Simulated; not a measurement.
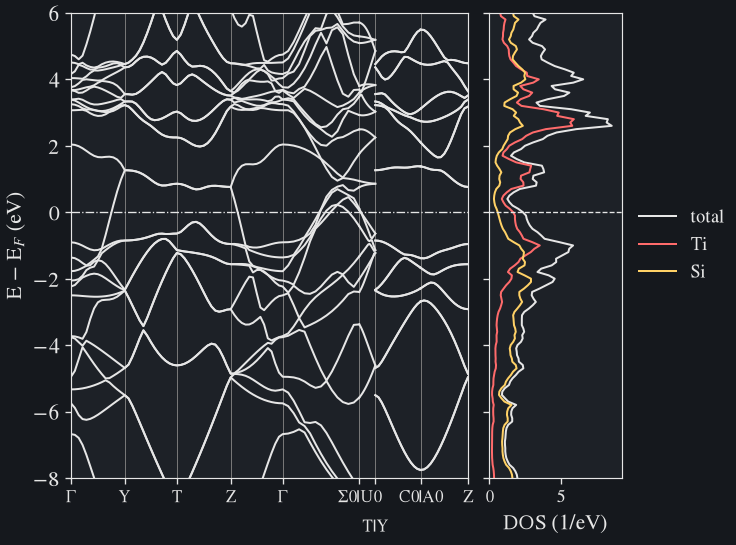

Band structure and density of states. Energies are counted from the Fermi level. The partial curves are projected on Löwdin-orthogonalised atomic shells.

The input:

```
crystal:
  lattice:
    - [0.0, 4.1351811258, 4.2795976052]
    - [2.4038689107, 0.0, 4.2795976052]
    - [2.4038689107, 4.1351811258, 0.0]
  atoms:
    - { symbol: Ti, position: [0.75, 0.75, 0.75] }
    - { symbol: Ti, position: [0.5, 0.5, 0.5] }
    - { symbol: Si, position: [0.0868244589, 0.4131755411, 0.0868244589] }
    - { symbol: Si, position: [0.4131755411, 0.0868244589, 0.4131755411] }
    - { symbol: Si, position: [0.1631755411, 0.8368244589, 0.1631755411] }
    - { symbol: Si, position: [0.8368244589, 0.1631755411, 0.8368244589] }
basis:
  ecutwfc: 420
kpoints:
  mp_grid: { grid: [10, 10, 10] }
  band_path:
    path:
      - [[0.0, 0.0, 0.0], [0.5, 0.0, 0.5], [1.0, 0.5, 0.5], [0.5, 0.5, 0.0], [0.0, 0.0, 0.0], [0.0, 0.41336158, 0.41336158]]
      - [[1.0, 0.58663842, 0.58663842], [1.0, 0.5, 0.5]]
      - [[0.5, 0.0, 0.5], [0.5, 0.24439435, 0.74439435]]
      - [[0.5, 0.75560565, 0.25560565], [0.5, 0.5, 0.0]]
    npoints: 14
hamiltonian:
  xc: pbe
scf:
  occupations: { method: gaussian, width: 0.1 }
  n_extra_bands: 15
output:
  forces: true
  stress: true
  eigenvalues: true
  populations: true
  dos: { projected: true, de: 0.02, nscf_kmesh: { grid: [15, 15, 15] } }
  bader: true
```

Run as:
```bash
dft run input.yaml --threads 1 --pin off --max-ram 2560MiB --backend cpu --events-out ev --progress --plain --runs-dir out
```

Metal, semiconductor or insulator?

Answer. A metal: 4 bands cross the Fermi level along this path.

Which levels at Z lie nearest to the Fermi level?

Answer. At Z the nearest levels lie 0.96 eV below and 0.76 eV above the Fermi level.

On which lines of the path do bands cross the Fermi level?

Answer. Bands cross the Fermi level on Γ–Y, Z–Γ, Γ–Σ0 and U0–T, and not on Y–T, T–Z, Y–C0 and A0–Z.

A run of the PBE single point behind this (6 atoms in its input) took 2.4 min of wall time on one thread of Arm Neoverse V2, with a peak memory of 1 GiB. The host was shared, and the program was a development build.
